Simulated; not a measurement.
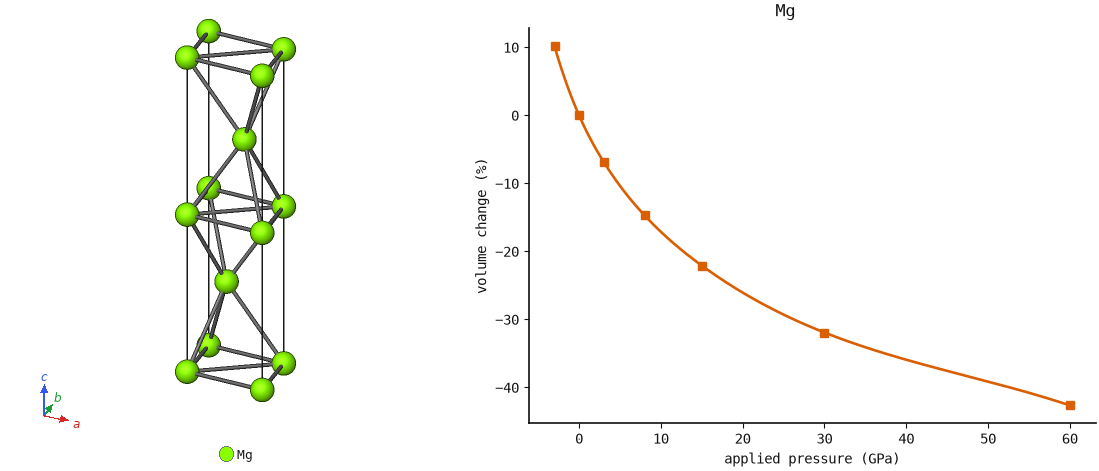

The plot gives the computed volume change against applied pressure for Mg, space group P6_3/mmc (No. 194). The conventional cell is drawn beside the plot.

The given structure:
```
CELL_PARAMETERS angstrom
3.18950 0.00000 0.00000
-1.59470 2.76220 0.00000
0.00000 0.00000 10.25200
ATOMIC_POSITIONS crystal
Mg 0.00000 0.00000 0.00000
Mg 0.33333 0.66667 0.25000
Mg 0.00000 0.00000 0.50000
Mg 0.66667 0.33333 0.75000
```

Method: volume, enthalpy and cell of a crystal along a series of hydrostatic pressures at zero temperature, keeping its symmetry; changes are against the given cell; the k mesh follows the cell and the gap; plane waves with PAW datasets, Γ-centred k mesh; energies extrapolated to zero smearing. Level: PBEsol, no spin polarisation.

wave cutoff 420 eV; occupations Gaussian; k mesh at zero pressure 18×18×4; smearing width at zero pressure 0.1 eV.

From this curve and the settings, what does the calculation give for the change of a, change of c and enthalpy change at the same points?

The change of a falls from 3.34 % at applied pressure −3 GPa to −17.17 % at 60 GPa. The change of c falls from 3.13 % at applied pressure −3 GPa to −16.38 % at 60 GPa. The enthalpy change rises from −0.44 eV/atom at applied pressure −3 GPa to 6.00 eV/atom at 60 GPa.

| applied pressure (GPa) | change of a (%) | change of c (%) | enthalpy change (eV/atom) |
| --- | --- | --- | --- |
| −3 | 3.34 | 3.13 | −0.44 |
| 0 | 0.00 | 0.00 | 0.00 |
| 3 | −2.37 | −2.26 | 0.41 |
| 8 | −5.24 | −4.99 | 1.03 |
| 15 | −8.25 | −7.43 | 1.84 |
| 30 | −12.30 | −11.48 | 3.37 |
| 60 | −17.17 | −16.38 | 6.00 |

Keep in mind: far from the equilibrium volume.

Run times: 7 timed runs behind this (inputs of 4 atoms) took 27 to 34 s of wall time each (median 30 s), on one thread of Intel Xeon Platinum 8488C (Sapphire Rapids). For example: PBEsol cell relaxation, 34 s. Launch command: `dft run input.yaml --threads 1 --pin off --max-ram 2560MiB --backend cpu --events-out ev --progress --plain --runs-dir out`. The hosts were shared, and the program was a development build.
